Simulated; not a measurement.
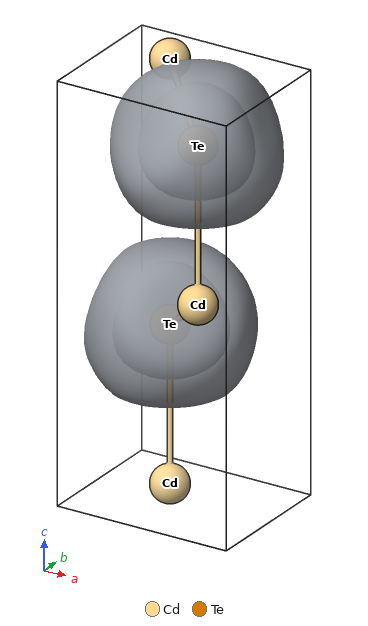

*CdTe. Isosurface of the electron localisation function at 0.55 (grey), seen slightly off an axis. Only the valence region is drawn (cores and ρ < 0.01 e/Å³ removed). Sticks mark near contacts.*

Space group P6₃mc; a structure from a database of computed crystals, not necessarily the ambient phase; changed on purpose from its base cell (equal xx and yy strain of -3 %, PAW files).

Method: DFT, PBEsol, PAW with the program's default frozen-core files, scalar-relativistic.

In a PAW calculation such maps are meaningful between the atoms, not at the nuclei.

```xyz
4
Lattice="4.4943 0.0000 0.0000 -2.2471 3.8922 0.0000 0.0000 0.0000 7.6024" Properties=species:S:1:pos:R:3 pbc="T T T"
Cd    0.0000    2.5948    0.0027
Cd    2.2472    1.2974    3.8040
Te    0.0000    2.5948    2.8482
Te    2.2472    1.2974    6.6494
```

**Where are the electrons localised?**

The surface consists of two regions wrapped around Te (the valence shell of each), counted in one cell of 4 atoms. Regions shared between cells count once. Profiles from the grid: Cd–Te (2.77 Å): the ELF is about 0.50 at the midpoint and 0.20 at its lowest between the atoms. Cd–Te (2.85 Å): the ELF is about 0.50 at the midpoint and 0.15 at its lowest between the atoms.

The run behind this (4 atoms in its input) took 16 s (wall time) on one thread of Intel Xeon Platinum 8375C (Ice Lake), with a peak memory of 0.52 GiB. Launch command: `dft run input.yaml --threads 1 --pin off --max-ram 6144MiB --backend cpu --events-out ev --progress --plain --runs-dir out`. The host was shared, and the program was a development build.
